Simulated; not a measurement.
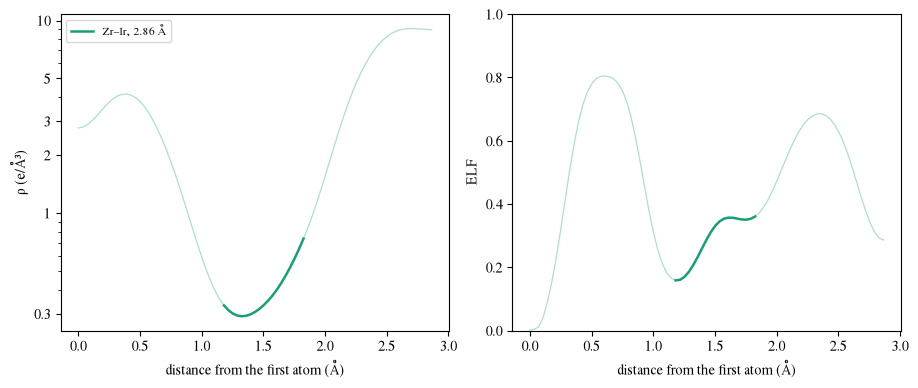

ZrIr. Valence electron density and electron localisation function along straight lines between neighbouring atoms. Thin, pale parts lie inside the atomic spheres.

Space group Pm-3m; computed pressure about −7 GPa in this cell; computed without spin polarisation.

These are results of an electronic-structure code, DFT, PBEsol, PAW with the program's default frozen-core files, scalar-relativistic, not measurements.

The density is the valence pseudo-density of a PAW calculation; it isn't the true density close to the nuclei.

```
CELL_PARAMETERS angstrom
3.30690 0.00000 0.00000
0.00000 3.30690 0.00000
0.00000 0.00000 3.30690
ATOMIC_POSITIONS crystal
Zr 0.50000 0.50000 0.50000
Ir 0.00000 0.00000 0.00000
```

Question: What can be read from the curves?

Answer: Zr–Ir (2.86 Å): ρ at the midpoint is about 0.31 e/Å³; the ELF is about 0.30 at the midpoint: no shared electron pair shows on this line.

The run behind this (2 atoms in its input) took 4.5 s on one thread of Intel Xeon Platinum 8488C (Sapphire Rapids), with a peak memory of 0.47 GiB. The host was shared with other jobs. The program was a development build.
